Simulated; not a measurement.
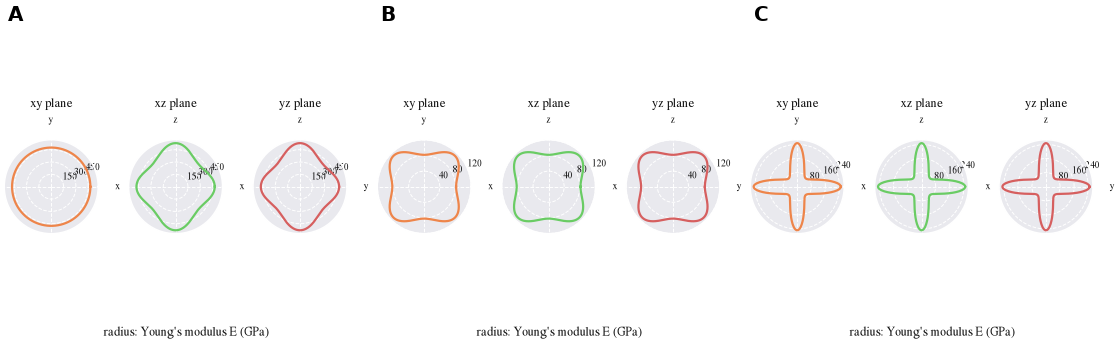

Each panel shows the Young's modulus as a function of direction in the xy, xz and yz planes for one of these solids: BeTe, F-43m (No. 216), 21.3 Å³/atom; ScF₃, Pm-3m (No. 221), 16.1 Å³/atom; SiC, P6_3mc (No. 186), 10.3 Å³/atom.

Calculation: plane-wave DFT, no spin polarisation; elastic constants in Voigt order on the axes of the given cell. Level: LDA.

Which panel belongs to which solid?

Answer. A is SiC (E along x, y, z: 476, 476, 530 GPa); B is BeTe (E along x, y, z: 81.8, 81.8, 81.8 GPa); C is ScF₃ (E along x, y, z: 247, 247, 247 GPa).

For SiC, limits of the calculation: cell stressed by over 3 GPa.

Cost: 3 timed runs behind this (LDA elastic-constant) took 3.3 to 33 s of wall time each, on 2 threads of various Arm Neoverse and Intel Xeon processors. Shared hosts; development build.
